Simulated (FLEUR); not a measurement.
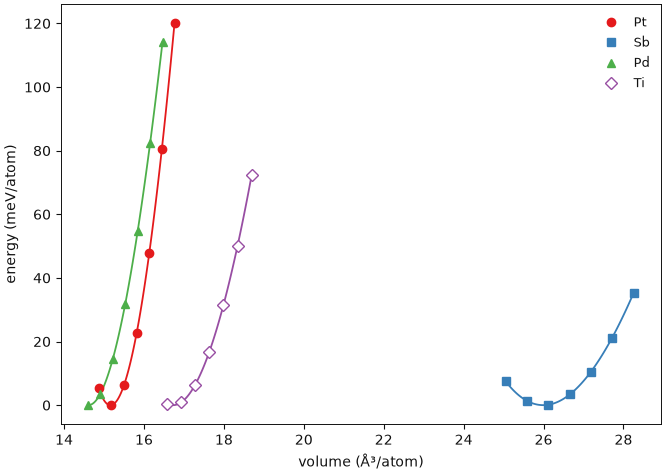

Plotted: energy against volume, with one curve for each element, for Pd, Pt, Sb and Ti (all in space group P6_3/mmc (No. 194)).

How it was computed, with FLEUR MaX-R8.1 (later development tree): all-electron LAPW DFT, no spin polarisation; energies at scaled volumes of the given cell, shape and fractions fixed, counted from the fit's minimum, third-order Birch-Murnaghan fit. Level: PBEsol.

| setting | value |
| --- | --- |
| occupations | Fermi–Dirac |
| smearing width | 0.05 eV |
| potentials | all electron |

Settings that differ: Pt: k mesh 11×11×6; Sb: k mesh 9×9×5; Pd: k mesh 11×11×6; Ti: k mesh 10×10×6.

Tabulate the plotted points.

Pt:
```
volume (Å³/atom)  energy (meV/atom)
           14.87                  5
           15.18                  0
           15.50                  6
           15.81                 23
           16.13                 48
           16.45                 81
           16.76                120
```

Sb:
```
volume (Å³/atom)  energy (meV/atom)
           25.05               7.46
           25.59               1.30
           26.12               0.15
           26.65               3.37
           27.19              10.52
           27.72              21.27
           28.25              35.26
```

Pd:
```
volume (Å³/atom)  energy (meV/atom)
           14.60                  0
           14.91                  4
           15.22                 15
           15.53                 32
           15.84                 55
           16.15                 82
           16.46                114
```

Ti:
```
volume (Å³/atom)  energy (meV/atom)
           16.58               0.50
           16.93               0.89
           17.28               6.48
           17.64              16.82
           17.99              31.48
           18.34              50.09
           18.69              72.26
```

Note: the fit and the printed pressures may not fully agree, or the minimum may lie near the end of the range (Pd); spin-orbit coupling left out, heavy elements (Pt); the atomic fractions, and in a volume scan the shape, are frozen while scaling, which makes layered, chain and framework solids too stiff.
